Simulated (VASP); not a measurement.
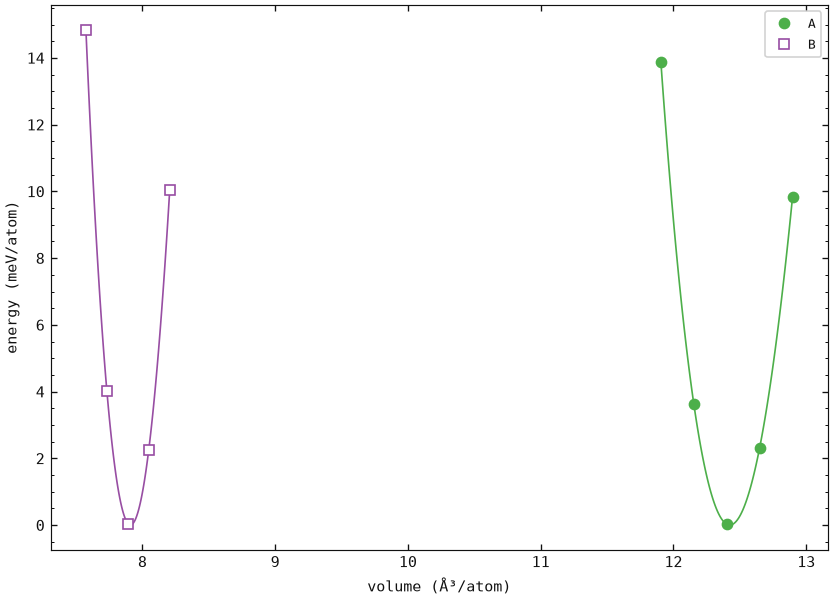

The figure compares two calculations of the energy against volume, each curve from its own zero. The first is for SiO₂, space group P4_2/mnm (No. 136).

The cell holds 6 atoms.

Computed with VASP 6.6.1: plane-wave DFT, no spin polarisation; energies at scaled volumes of the given cell, shape and fractions fixed, counted from the fit's minimum, third-order Birch-Murnaghan fit. Level: PBE with D3(BJ).

k mesh 6×6×8; occupations Gaussian; smearing width 0.02 eV; potentials VASP PAW PBE potentials, recommended; wave cutoff 520 eV.

In the second, Si is replaced by Sn on all its sites, which gives SnO₂ in the same structure.

> Which of A and B is the second calculation, and what did the change do?

A. The equilibrium volume rises from 7.91 to 12.42 Å³/atom (+57 %) and the bulk modulus falls from 310 to 188 GPa (−39 %).

For both, limits of the calculation: the atomic fractions, and in a volume scan the shape, are frozen while scaling, which makes layered, chain and framework solids too stiff.

V0 and the bulk modulus come from third-order Birch–Murnaghan fits.

Timing: 12 timed runs behind this (PBE+D3(BJ) equation of state; inputs of 6 atoms) took 25 s to 2.3 min of wall time each (median 27 s), on 2 MPI ranks of Intel Xeon Platinum 8375C (Ice Lake) or Intel Xeon Platinum 8559C (Emerald Rapids). Launch command: `mpirun -np 2 vasp_std > vasp.out`. The hosts were shared, so the times are rough.
